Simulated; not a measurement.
System: cubic perovskite-type KMnF₃, space group Pm-3m, 5 atoms in the cell.

```cif
data_structure
_symmetry_space_group_name_H-M 'P 1'
_symmetry_Int_Tables_number 1
_cell_length_a 4.1893
_cell_length_b 4.1893
_cell_length_c 4.1893
_cell_angle_alpha 90.000
_cell_angle_beta 90.000
_cell_angle_gamma 90.000
_cell_volume 73.52
loop_
_atom_site_label
_atom_site_type_symbol
_atom_site_fract_x
_atom_site_fract_y
_atom_site_fract_z
_atom_site_occupancy
Mn1 Mn 0.00000 0.00000 0.00000 1
K1 K 0.50000 0.50000 0.50000 1
F1 F 0.00000 0.00000 0.50000 1
F2 F 0.00000 0.50000 0.00000 1
F3 F 0.50000 0.00000 0.00000 1
```

Computed with an electronic-structure code: PBEsol, built-in PAW, collinear spin, ferromagnetic start, no spin-orbit coupling, 6×6×6 k mesh, 420 eV cutoff.

What will the band structure and density of states look like? The path is Γ–X–M–Γ–R–X|M–R.

The material is gapped. The gap along this path is 1.07 eV and indirect, from the valence-band top at R to the conduction-band bottom at Γ; the smallest direct gap within one spin is 3.18 eV, at Γ. The top filled level has spin up and the bottom empty one spin up. The two spin channels differ: the cell has a net moment of 5.0 μB, with spin up in the majority.

The run ends ferromagnetic, with 5.00 μB a cell. A cell with one magnetic atom can't hold antiferromagnetic order, which such compounds often take. The PAW data sets were made with another functional. LDA, GGA and most meta-GGA functionals understate gaps.

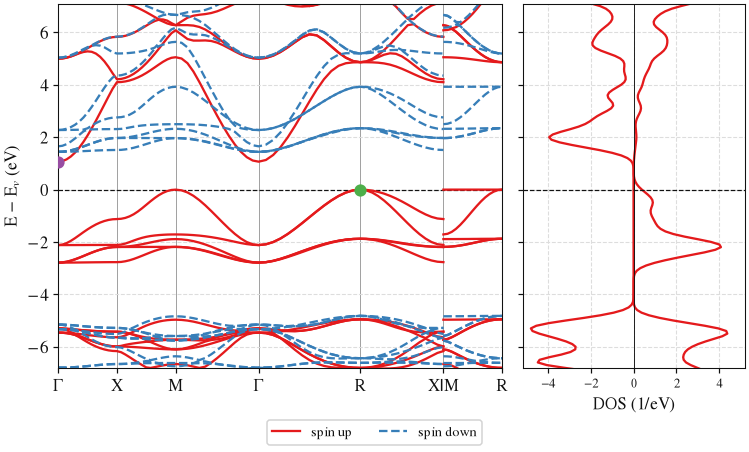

Band structure and density of states. Energies are counted from the top of the valence band. Spin-down states are drawn negative. The DOS curve is built from the levels of the k mesh with Gaussians 0.55 eV wide, which also blur the band edges; ripples of that width can come from the mesh.

Timing: the PBEsol band structure behind this (5 atoms in its input) took 5.3 s of wall time on 2 threads of Intel Xeon 6975P-C (Granite Rapids), with a peak memory of 0.52 GiB. The command was `dft run input.yaml --threads 2 --pin off --max-ram 5632MiB --backend cpu --events-out ev --progress --plain --runs-dir out`. The host was shared, so the time is rough. The program was a development build.
